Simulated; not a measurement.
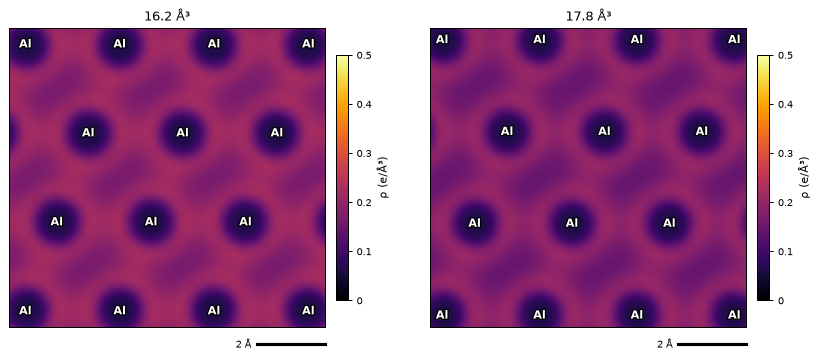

Al. The valence electron density of cells scaled evenly to different volumes (given per atom above each panel), on the (011̄) plane of each (indices in the axes of the cell below), at one length scale and on one colour scale.

A structure from a database of computed crystals, not necessarily the ambient phase; computed without spin polarisation.

Theory: DFT r2SCAN, scalar-relativistic, plane waves, PAW.

The largest cell:

```yaml
crystal:
  lattice:
    - [-1.64583, 1.64583, 1.64583]
    - [1.64583, -1.64583, 1.64583]
    - [1.64583, 1.64583, -1.64583]
  atoms:
    - { symbol: Al, position: [0.00000, 0.00000, 0.00000] }
```

| volume (Å³/atom) | Al–Al contact in the plane (Å) | ρ at its midpoint (e/Å³) | pressure (GPa) | 
| --- | --- | --- | --- |
| 16.21 | 2.762 | 0.215 | 0.0 | 
| 17.18 | 2.816 | ? | ? | 
| 17.83 | 2.851 | 0.194 | −6.3 | 

Q: What values belong in the row with question marks?

A: Over the known rows ln ρ falls by 1.15 per Å of Al–Al distance (the line through the two), which gives 0.202 e/Å³ at 2.816 Å; the calculation gives 0.202 e/Å³. For the pressure, a straight line in volume between the neighbouring rows gives −3.8 GPa; the calculation gives −4.2, lower because pressure rises ever faster on compression.

Wall-clock times: r2SCAN single point (2 runs), 2.8 to 3.6 s each; r2SCAN cell relaxation, 7 s. They ran on one thread of Intel Xeon Platinum 8488C (Sapphire Rapids). Launch command: `dft run input.yaml --threads 1 --pin off --max-ram 2560MiB --backend cpu --events-out ev --progress --plain --runs-dir out`. Each time covers all that its run computed. The hosts were shared, so the times are rough. The program was a development build.
